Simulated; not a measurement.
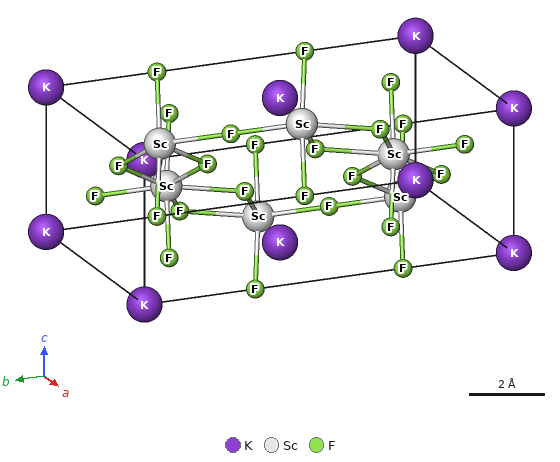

Lattice vibrations of a crystal of KSc₂F₇, space group Cmmm (No. 65), at the zone centre. A ball-and-stick model of the conventional cell (2 times the calculation's cell), seen from a free direction. Lengths and directions refer to the drawn axes. Only the shorter bonds are drawn.

These are results of an electronic-structure code, DFT PBE, scalar-relativistic, plane waves, PAW, not measurements.

The input:
```yaml
crystal:
  lattice:
    - [3.2972196354, -5.3877037036, 0.0]
    - [3.2972196354, 5.3877037036, 0.0]
    - [0.0, 0.0, 4.0810243623]
  atoms:
    - { symbol: K, position: [0.0, 0.0, 0.0] }
    - { symbol: Sc, position: [0.3077259848, 0.6922740152, 0.5] }
    - { symbol: Sc, position: [0.6922740152, 0.3077259848, 0.5] }
    - { symbol: F, position: [0.299972919, 0.700027081, 0.0] }
    - { symbol: F, position: [0.700027081, 0.299972919, 0.0] }
    - { symbol: F, position: [0.3349646138, 0.0433276611, 0.5] }
    - { symbol: F, position: [0.6650353862, 0.9566723389, 0.5] }
    - { symbol: F, position: [0.0433276611, 0.3349646138, 0.5] }
    - { symbol: F, position: [0.9566723389, 0.6650353862, 0.5] }
    - { symbol: F, position: [0.5, 0.5, 0.5] }
basis:
  ecutwfc: 420
kpoints:
  mp_grid: { grid: [4, 4, 6] }
hamiltonian:
  xc: pbe
scf:
  occupations: { method: gaussian, width: 0.05 }
output:
  eigenvalues: true
phonons:
  method: fd
  supercell: [1, 1, 1]
  amplitude: 0.02
  eigenvectors: true
  dielectric: false
```

Launched with:
```bash
dft run input.yaml --threads 2 --pin off --max-ram 5120MiB --backend cpu --events-out ev --progress --plain --runs-dir out
```

Frequencies are those without the non-analytic (LO–TO) term.

List the optical modes.

Answer. The calculation's cell holds 10 atoms, so there are 27 optical modes, in 27 levels. The optical modes span 5B₃u + 4B₁u + B₂g + 5B₂u + 3B₃g + 4A_g + 4B₁g + A_u. No level is unstable.

```json
{"level": "1", "symmetry": "B₃u", "frequency (cm⁻¹)": "79", "activity": "infrared-active"}
{"level": "2", "symmetry": "B₁u", "frequency (cm⁻¹)": "92", "activity": "infrared-active"}
{"level": "3", "symmetry": "B₂g", "frequency (cm⁻¹)": "98", "activity": "Raman-active"}
{"level": "4", "symmetry": "B₂u", "frequency (cm⁻¹)": "102", "activity": "infrared-active"}
{"level": "5", "symmetry": "B₁u", "frequency (cm⁻¹)": "122", "activity": "infrared-active"}
{"level": "6", "symmetry": "B₃g", "frequency (cm⁻¹)": "130", "activity": "Raman-active"}
{"level": "7", "symmetry": "A_g", "frequency (cm⁻¹)": "142", "activity": "Raman-active"}
{"level": "8", "symmetry": "B₃g", "frequency (cm⁻¹)": "150", "activity": "Raman-active"}
{"level": "9", "symmetry": "B₁g", "frequency (cm⁻¹)": "158", "activity": "Raman-active"}
{"level": "10", "symmetry": "B₃u", "frequency (cm⁻¹)": "163", "activity": "infrared-active"}
{"level": "11", "symmetry": "A_u", "frequency (cm⁻¹)": "170", "activity": "silent"}
{"level": "12", "symmetry": "B₂u", "frequency (cm⁻¹)": "183", "activity": "infrared-active"}
{"level": "13", "symmetry": "B₃u", "frequency (cm⁻¹)": "186", "activity": "infrared-active"}
{"level": "14", "symmetry": "B₁u", "frequency (cm⁻¹)": "239", "activity": "infrared-active"}
{"level": "15", "symmetry": "B₁g", "frequency (cm⁻¹)": "268", "activity": "Raman-active"}
{"level": "16", "symmetry": "B₃u", "frequency (cm⁻¹)": "296", "activity": "infrared-active"}
{"level": "17", "symmetry": "A_g", "frequency (cm⁻¹)": "309", "activity": "Raman-active"}
{"level": "18", "symmetry": "B₂u", "frequency (cm⁻¹)": "329", "activity": "infrared-active"}
{"level": "19", "symmetry": "B₃u", "frequency (cm⁻¹)": "346", "activity": "infrared-active"}
{"level": "20", "symmetry": "B₁g", "frequency (cm⁻¹)": "349", "activity": "Raman-active"}
{"level": "21", "symmetry": "B₂u", "frequency (cm⁻¹)": "359", "activity": "infrared-active"}
{"level": "22", "symmetry": "A_g", "frequency (cm⁻¹)": "363", "activity": "Raman-active"}
{"level": "23", "symmetry": "B₁g", "frequency (cm⁻¹)": "421", "activity": "Raman-active"}
{"level": "24", "symmetry": "B₃g", "frequency (cm⁻¹)": "424", "activity": "Raman-active"}
{"level": "25", "symmetry": "B₁u", "frequency (cm⁻¹)": "428", "activity": "infrared-active"}
{"level": "26", "symmetry": "A_g", "frequency (cm⁻¹)": "463", "activity": "Raman-active"}
{"level": "27", "symmetry": "B₂u", "frequency (cm⁻¹)": "509", "activity": "infrared-active"}
```

The displacement patterns, 6 of the levels:

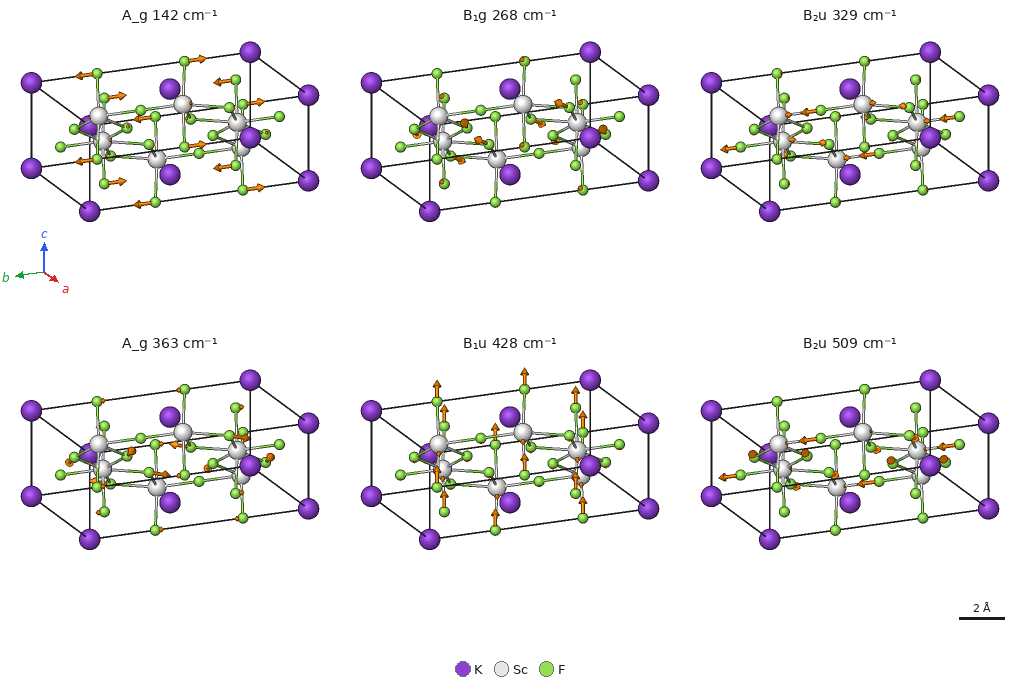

Run time: the PBE phonon run behind this took 72 s on 2 threads of Intel Xeon 6975P-C (Granite Rapids), with a peak memory of 0.66 GiB. The host was shared, and the program was a development build.
